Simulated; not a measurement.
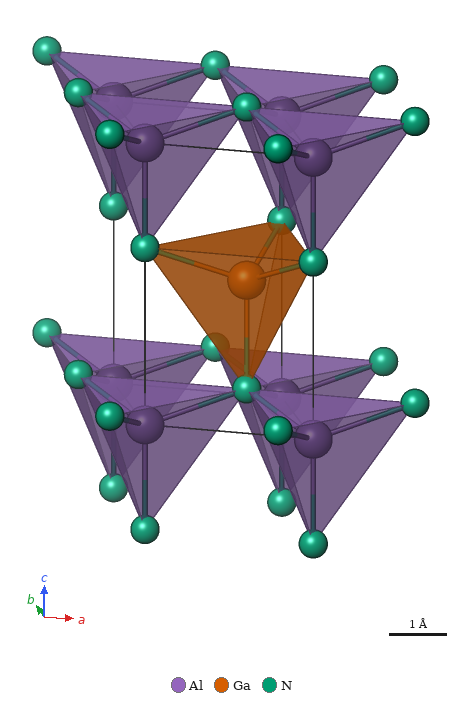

The input geometry (polyhedral view of the cell of the calculation, seen slightly off an axis; polyhedra are completed across the faces of the cell). An atom can appear more than once, as a periodic image.

Band-structure calculation of AlGaN$_{2}$

The run: band-structure calculation of AlGaN$_{2}$ (4 atoms in the cell). Method and program: DFT PBE, scalar-relativistic, plane waves, PAW, no spin polarisation.

The structure comes from a database or a generator, so it may or may not be a known phase. Figures and captions count atoms from 1; the log counts them from 0 in places.

**The program's output**
```
scf.n_extra_bands = 10 over 13 filled bands (N_el = 26.0): the run solves 23 bands
Engine: dft, x86_64-unknown-linux-gnu
Pseudopotentials: kind: paw
Pseudopotential: Al, paw, valence charge 3, recommended cutoff 420 eV (normal), Al.paw
Pseudopotential: Ga, paw, valence charge 13, recommended cutoff 420 eV (normal), Ga.paw
Pseudopotential: N, paw, valence charge 5, recommended cutoff 420 eV (normal), N.paw
Functional definition: PBE
  parameter kappa = 0.804
  parameter beta = 0.06672455060314922
  exchange = pbe_x(kappa = kappa, mu = beta*pi^2/3)
  correlation = pbe_c(beta = beta)
Crystal: 4 atoms, lattice volume = 44.818 Å³
Basis set: ecut = 420 eV, 881 PW (Γ), exchange–correlation on 48×48×72 points (8 copies of the dense FFT grid, shifted against one another)
Bands: 23, of which v1, the nominal top of the filled ones, is band 13 counted from 1 (12 counted from 0)
Symmetry: 6 space group operations
Space group: P3m1 (ITA 156), of the structure as read, at distance tolerance 3.6e-5 Å
k-points: 100 of 864 (time reversal used)
Non-local potential: Al, projectors of the file, l = 0: 2, l = 1: 2, l = 2: 1
Non-local potential: Ga, projectors of the file, l = 0: 2, l = 1: 2, l = 2: 3, l = 3: 1
Non-local potential: N, projectors of the file, l = 0: 2, l = 1: 2, l = 2: 1
PAW form: soft (Blöchl's): semilocal exchange-correlation on the pseudo side does not see the compensation charge
PAW one-centre angular grid: Al, 110 points (default); XC on 64 Gauss nodes
PAW one-centre angular grid: Ga, 590 points (default); XC on 64 Gauss nodes
PAW one-centre angular grid: N, 110 points (default); XC on 64 Gauss nodes
Initial density: superposition of atomic densities (neutral atoms: chi_scale 0, normalization atom), corrected by the library's trained network
Initial wavefunctions: pseudopotential atomic-orbital guess
Functional: x = pbe(κ = 0.804, μ = 0.2195149727645171), c = pbe(β = 0.06672455060314922)
SCF iter   1: F=—  HF=-5092.136070 eV  |F-HF|=—  |Δ(HF+E_count)|=         —  Δρ=1.78e-3  dr2=3.22e-3  ethr=1.77e-3  ⟨swp⟩=5.8  Hψ=11262  notcnv=0  defer=3
preconditioner: auto → none  [insulator: Δε(μ)=2.700 eV  Ē_g=18.860 eV  σ=0.020 eV  W_gap=1.00  n_scr=10 (ndim 8)  ℏωp=28.3 eV  f_vac=0.000  D(μ)=0.00/eV (n_scr^D=0)  ε∞_Penn≈3.2]
SCF iter   2: F=—  HF=-5092.135796 eV  |F-HF|=—  |Δ(HF+E_count)|=   2.74e-4  Δρ=9.66e-4  dr2=9.24e-4  ethr=1.24e-5  ⟨swp⟩=2.2  Hψ=4188  notcnv=0  defer=197
SCF iter   3: F=—  HF=-5092.135669 eV  |F-HF|=—  |Δ(HF+E_count)|=   1.27e-4  Δρ=3.62e-4  dr2=1.15e-4  ethr=3.56e-6  ⟨swp⟩=2.6  Hψ=3974  notcnv=0  defer=197
SCF iter   4: F=—  HF=-5092.135617 eV  |F-HF|=—  |Δ(HF+E_count)|=   5.28e-5  Δρ=8.37e-5  dr2=1.84e-6  ethr=4.44e-7  ⟨swp⟩=2.0  Hψ=3310  notcnv=0  defer=197
SCF iter   5: F=—  HF=-5092.135468 eV  |F-HF|=—  |Δ(HF+E_count)|=   1.49e-4  Δρ=1.94e-5  dr2=1.22e-7  ethr=7.10e-9  ⟨swp⟩=2.1  Hψ=3278  notcnv=0  defer=197
SCF iter   6: F=-5092.135468 eV  HF=-5092.135468 eV  |F-HF|=8.16e-9  |Δ(HF+E_count)|=   4.84e-9  Δρ=6.54e-6  dr2=1.21e-8  ethr=3.85e-10  ⟨swp⟩=11.0  Hψ=13831  notcnv=0
SCF 1 converged in 6 iterations: F = -5092.135468 eV  dr2 = 1.21e-8
  greatest PAW one-centre occupation: 0.995 electrons in one spin orbital (limit 2), on the Ga atom at site 1 (counted from 0), in its partial waves of l = 2
```

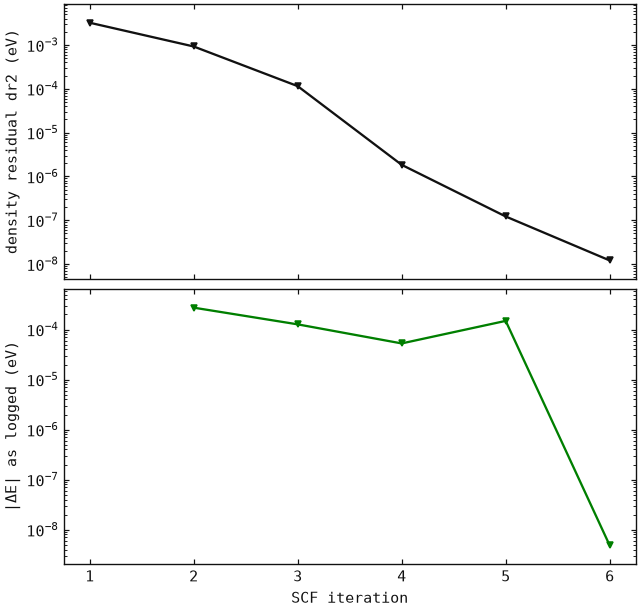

Convergence of the self-consistent field: density residual dr2 and size of the energy change against the SCF iteration. The residual falls at every step.

```
NSCF: frozen V_eff on 129 k-points
NSCF: frozen V_eff on 293 k-points
SCF converged after 6 iterations
Free energy (F): -5092.135468 eV
Harris-Foulkes:  -5092.135468 eV  (|F-HF|=8.16e-9)
Internal energy: -5092.135468 eV  (E = F + TS)
E sigma→0 (E₀):  -5092.135468 eV
Fermi energy:    9.552380 eV
--- Per-component energies (eV) ---
  E_band       = -5.210857
  E_kinetic    = 404.591780
  E_local      = -2577.869101  (includes V_loc(G=0)·N_el)
  E_nonlocal   = 529.569038
  E_hartree    = 1170.240048
  E_xc         = -230.017323
  E_vxc        = -241.305873  (∫ρ·V_xc dr)
  E_paw        = -2715.418203  (= ΣΔE_a)
  E_vpaw       = -460.679927  (= ΣTr[D̂ρ^β])
  E_aug_tail   = 0.000107  (compensation charges beyond the density's cutoff)
  E_ewald      = -1673.231814
  E_smearing   = -0.000000  (= −TS)
  E_closure    = 0.000000  (closes the sum)
  Σ components = -5092.135468   (vs F -5092.135468, Δ=0.00e0)
--- Forces (eV/Å), atoms counted from 1 ---
  atom   1  Al     0.00000000    -0.00000000     0.00144533
  atom   2  Ga     0.00000000     0.00000000     0.00166246
  atom   3  N      0.00000000     0.00000000    -0.00123667
  atom   4  N      0.00000000    -0.00000000    -0.00197386
  max |Σ_I F_I| component: 1.03e-4 eV/Å
--- Stress (GPa, compression-positive) ---
       -0.002430       0.000000      -0.000000
        0.000000      -0.002430       0.000000
       -0.000000       0.000000       0.017945
  P = ⅓ Tr σ = 0.0044 GPa (0.044 kbar)
--- Band table (eV; the first three rows and the last of 100) ---
  k-point 0: bands = ["-7.2616", "-6.0786", "-4.9741", "-4.9741", "-4.7243", "-4.7243", "-3.9311", "1.7609", "7.1330", "7.1330", "8.0889", "8.2087", "8.2087", "10.8959", "13.5765", "17.7383", "18.6053", "18.6053", "19.8959", "20.2700", "20.2700", "22.7848", "23.0374"]
  k-point 1: bands = ["-7.1793", "-6.1109", "-4.9742", "-4.9742", "-4.7246", "-4.7246", "-4.1164", "2.1607", "7.1732", "7.1732", "7.4260", "8.1651", "8.1651", "11.4579", "13.6370", "17.5635", "18.5843", "18.5843", "19.2194", "20.0441", "20.0441", "23.2572", "23.3696"]
  k-point 2: bands = ["-6.9675", "-6.2181", "-4.9743", "-4.9743", "-4.7252", "-4.7252", "-4.4602", "3.1513", "6.1517", "7.2666", "7.2666", "8.0646", "8.0646", "12.4053", "13.7218", "17.1995", "18.1698", "18.6021", "18.6021", "19.5801", "19.5801", "24.0811", "24.3061"]
  k-point 99: bands = ["-6.2550", "-5.4187", "-4.8842", "-4.7935", "-4.7461", "-4.0836", "-3.0741", "2.2426", "3.3194", "4.1665", "4.3674", "6.9351", "7.1455", "14.6032", "15.1159", "15.3409", "15.7849", "17.8707", "19.1048", "21.0934", "22.7610", "22.8544", "23.0298"]
--- Löwdin populations: 4 sites ---
  site symbol       q [e]
     0     Al      1.8985
     1     Ga     12.2508
     2      N      5.9432
     3      N      5.8094
  spilling = 0.003772 (of n_electrons = 26.000000)
--- Bader charges: 4 sites ---
  site symbol  charge [e]  shift [e]
     0     Al      2.4252     0.0011
     1     Ga      1.5520     0.0115
     2      N     -2.2015     0.0017
     3      N     -1.7757     0.0087
  estimated error of the sums over rays = 5.8e-4 e
```

**File bader_charges.tsv**
```
# site	symbol	x_ang	y_ang	z_ang	partial_charge_e	electrons	volume_ang3	relative_density_drop	shared_charge_e	partial_wave_shift_e
# quadrature_error_electrons = 5.8e-4
0	Al	0.0000	0.0000	5.1391	2.42516	10.57484	4.18	-	2.42516	0.00113
1	Ga	1.5861	0.9157	2.5572	1.55202	29.44798	9.63	-	1.55202	0.01153
2	N	1.5861	0.9157	0.5744	-2.20150	9.20150	16.80	-	-2.20150	0.00172
3	N	0.0000	0.0000	3.2306	-1.77568	8.77568	14.21	-	-1.77568	0.00867
```

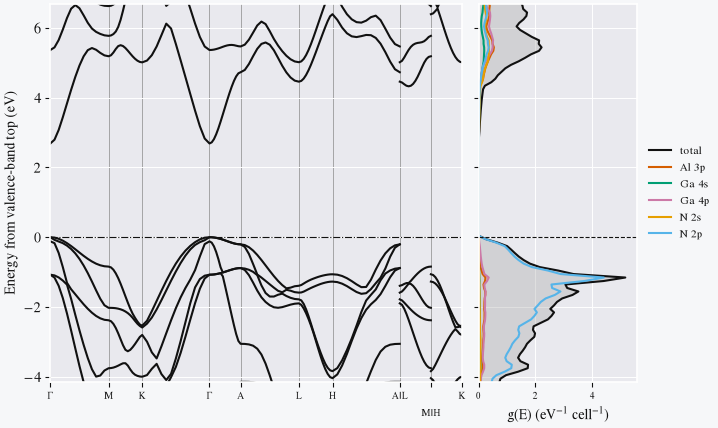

Band structure along Γ–M–K–Γ–A–L–H–A|L–M|H–K and density of states (projected on Löwdin-orthogonalised atomic shells), with energies from the valence-band top. There is a gap of 2.69 eV on this path, direct, at Γ.

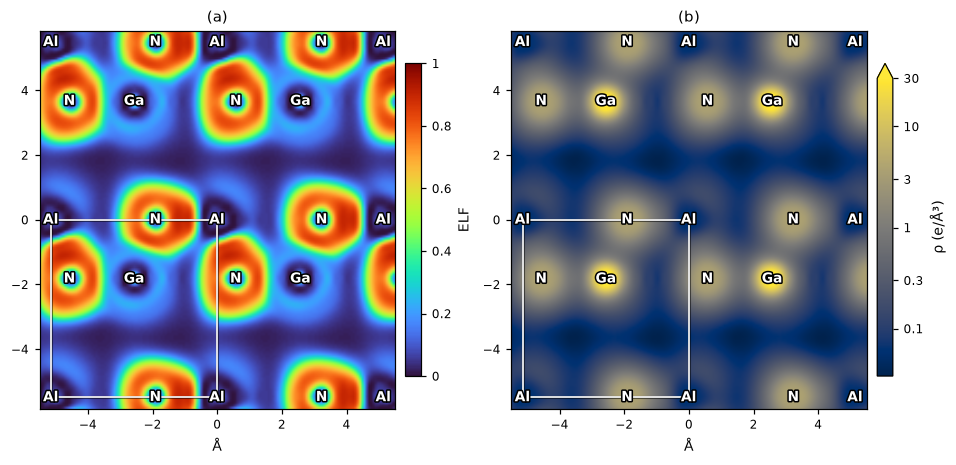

(a) ELF; (b) valence pseudo-density on the (110) plane of the conventional cell. The section cuts through Al, Ga and N sites. Al–N (1.91 Å): ρ at the midpoint is about 0.68 e/Å³; the ELF is about 0.90 at the midpoint. Ga–N (1.95 Å): the density is about 0.74 e/Å³ at the midpoint; the ELF is about 0.45 at the midpoint. Away from the nuclei the density in this plane falls to 0.03 e/Å³ at its lowest. The fields are those of the smooth PAW valence density.

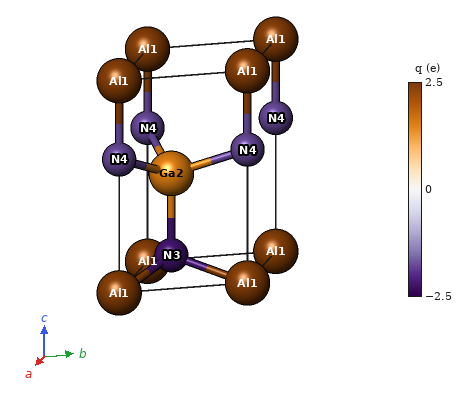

Bader charges, as the colour of each atom (ball-and-stick view of the cell of the calculation, seen slightly off an axis; atoms are numbered from 1 in the order of the input). By element: Al +2.43, Ga +1.55 and N −2.20 to −1.78 e.

This output came from the following input.

**Input**
```yaml
crystal:
  lattice:
    - [3.1722200372, 0.0, 0.0]
    - [-1.5861100186, 2.7472231386, 0.0]
    - [0.0, 0.0, 5.1427843982]
  atoms:
    - { symbol: Al, position: [0.0, 0.0, 0.9992796646] }
    - { symbol: Ga, position: [0.6666666667, 0.3333333333, 0.4972499733] }
    - { symbol: "N", position: [0.6666666667, 0.3333333333, 0.1116878608] }
    - { symbol: "N", position: [0.0, 0.0, 0.6281824912] }
basis:
  ecutwfc: 420
kpoints:
  mp_grid: { grid: [12, 12, 6] }
  band_path:
    path:
      - [[0.0, 0.0, 0.0], [0.5, 0.0, 0.0], [0.33333333, 0.33333333, 0.0], [0.0, 0.0, 0.0], [0.0, 0.0, 0.5], [0.5, 0.0, 0.5], [0.33333333, 0.33333333, 0.5], [0.0, 0.0, 0.5]]
      - [[0.5, 0.0, 0.5], [0.5, 0.0, 0.0]]
      - [[0.33333333, 0.33333333, 0.5], [0.33333333, 0.33333333, 0.0]]
    npoints: 14
hamiltonian:
  xc: pbe
scf:
  occupations: { method: gaussian, width: 0.02 }
  n_extra_bands: 10
output:
  forces: true
  stress: true
  eigenvalues: true
  populations: true
  dos: { projected: true, de: 0.02, nscf_kmesh: { grid: [18, 18, 9] } }
  bader: true
  write_density: true
  write_potential: true
  elf: true
  volumetric_format: npy
```

Run as:
```bash
dft run input.yaml --threads 1 --pin off --max-ram 2560MiB --backend cpu --events-out ev --progress --plain --runs-dir out
```

**Key numbers**

```json
{"quantity": "outcome", "value": "converged"}
{"quantity": "space group (tolerance 0.01 Å)", "value": "P3m1 (156)"}
{"quantity": "electrons treated", "value": "26"}
{"quantity": "free energy", "value": "−5092.1355 eV"}
{"quantity": "Fermi energy", "value": "9.552 eV"}
{"quantity": "gap on the k-point mesh", "value": "2.69 eV"}
{"quantity": "gap on the band path", "value": "2.69 eV"}
{"quantity": "pressure", "value": "0.00 GPa"}
{"quantity": "largest force (length of the vector)", "value": "0.002 eV/Å"}
{"quantity": "hardware", "value": "1 thread of Intel Xeon (Granite Rapids), 128 GiB of memory available, shared host"}
{"quantity": "wall time", "value": "46 s"}
{"quantity": "peak memory", "value": "0.48 GiB"}
```
